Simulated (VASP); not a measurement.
Ta2O5: space group Pmmm (No. 47), a = 3.677 Å, b = 3.897 Å, c = 6.217 Å, α = 90.00°, β = 90.00°, γ = 90.00°. Source: an entry of the Crystallography Open Database, as set up for an electronic-structure calculation. Forms under 0.4 % of the area are left out.

### What shape follows from the Bravais–Friedel–Donnay–Harker rule?

The forms computed, by share of the surface:

```tsv
form	faces	d (Å)	share of area (%)
{001}	2	6.217	45.1
{010}	2	3.897	28.3
{100}	2	3.677	26.7
```

Widths along a, b and c stand as 1.00 : 0.94 : 0.59.

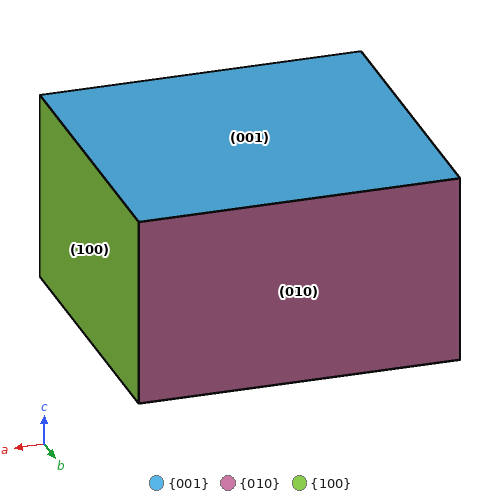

The computed shape, faces indexed. The rule is geometric and ignores bonding and growth conditions.

Time and hardware: the PBE single point behind this (7 atoms in its input) took 2 min (wall time) on one MPI rank of Intel Xeon Platinum 8488C (Sapphire Rapids). The host was shared with other jobs.
